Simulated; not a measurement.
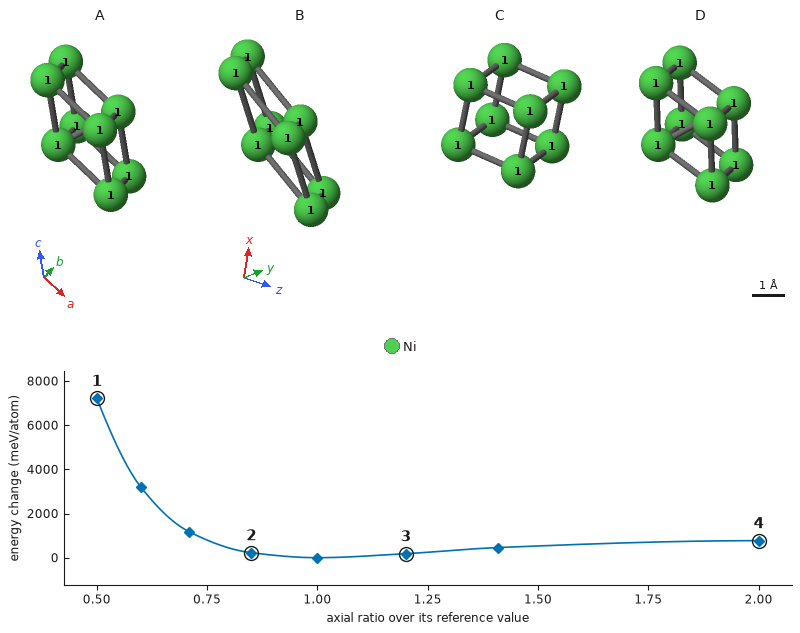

Solid Ni (Im-3m): the ratio of the cell's length along [111] to its lengths across, counted as 1 for the reference, is changed at fixed volume (a trigonal path), with the atoms kept at their fractional coordinates. x, y and z are the Cartesian axes of the input. The frames are shuffled; the numbered points of the plot belong to them. The picture is a ball-and-stick view of the cell of the calculation, seen slightly off an axis.

Level of theory: DFT PBEsol, scalar-relativistic, plane waves, PAW. (plane-wave cutoff 420 eV; k-point mesh 26 × 26 × 26; occupations gaussian; smearing width 0.15 eV; collinear spin). Energies (free energies at the smearing named) are counted from the cell as listed in its source, which wasn't relaxed.

Which frame belongs to which numbered point?

Answer. Point 1 is frame B (the relative ratio 0.50, 7217 meV/atom); 2 is frame A (the relative ratio 0.85, 226 meV/atom); 3 is frame D (the relative ratio 1.20, 182 meV/atom); 4 is frame C (the relative ratio 2.00, 772 meV/atom). Of the computed points the lowest is at the relative ratio 1.00, 0 meV/atom. At the ends of the scan the energy is 7217 meV/atom (0.50) and 772 meV/atom (2.00). The unrelaxed reference is under a pressure of −2.7 GPa. The distortion takes the space group from Im-3m to R-3m, except for Pm-3m at 2.00. At the relative ratio 2.00 the cell of the drawing goes a 2.397 → 2.197 Å, b 2.397 → 2.197 Å, c 2.397 → 2.197 Å, α 109.5° → 90.0°, β 109.5° → 90.0°, γ 109.5° → 90.0°.

Run times: 8 of the runs behind this (PBEsol single point) needed 20 s to 2.3 min of wall time each (median 83 s), on one thread of Intel Xeon Platinum 8259CL (Skylake/Cascade Lake) or Intel Xeon at 2.7 GHz. Launch command: `dft run input.yaml --threads 1 --pin off --max-ram 2560MiB --backend cpu --events-out ev --progress --plain --runs-dir out`. The hosts were shared, so the times are rough. The program was a development build.
